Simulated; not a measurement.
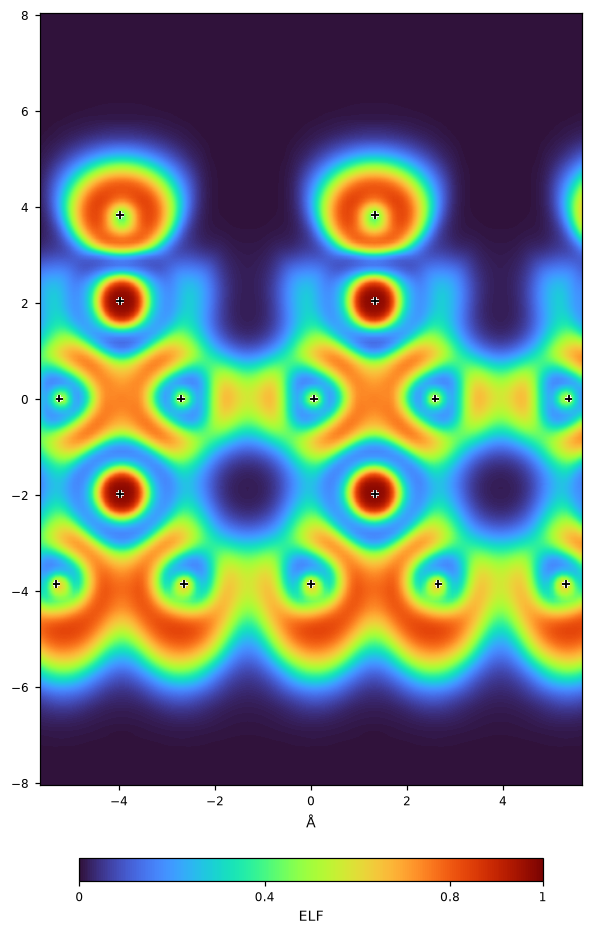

The electron localisation function on a plane through atoms (crosses mark nuclei in the plane).

Computed with DFT PBE+D3(BJ), scalar-relativistic, plane waves, PAW.

Candidates:
A. Co$_{8}$Si$_{16}$F (slab), a = 7.50 Å, b = 5.30 Å, c = 24.63 Å, α = 90.00°, β = 90.00°, γ = 90.00°. Relaxed with some atoms held in place (force components of up to 0.5 eV/Å remain on those); computed without spin polarisation.
B. InSb, a = 6.55 Å, b = 6.55 Å, c = 6.55 Å, α = 90.00°, β = 90.00°, γ = 90.00°. Space group F-43m.
C. Si$_{16}$H$_{4}$F$_{5}$ (slab), a = 7.67 Å, b = 7.67 Å, c = 24.98 Å, α = 90.00°, β = 90.00°, γ = 120.00°. Spin-polarised.

### Which candidate gave the map?

Candidate A: Co$_{8}$Si$_{16}$F on the (100) plane of the calculation cell, a cut from vacuum to vacuum, which holds Si, Co and F. Co–F (1.80 Å): the ELF peaks at about 0.75 in the valence shell of F, 0.5 Å from its nucleus, and is about 0.20 at the midpoint (no shared electron pair shows on this line). Co–Si (2.30 Å): the ELF peaks at about 0.70 in the valence shell of Si, 0.9 Å from its nucleus, and is about 0.50 at the midpoint.

Wall times: PBE+D3(BJ) cell relaxation (2 atoms), 9.5 s on 4 threads of Arm Neoverse V2; PBE+D3(BJ) relaxation (2 runs, 25 atoms), 3.2 to 3.7 min each on 4 threads of Intel Xeon Platinum 8375C (Ice Lake). Each time covers all that its run computed. The hosts were shared with other jobs. The program was a development build.
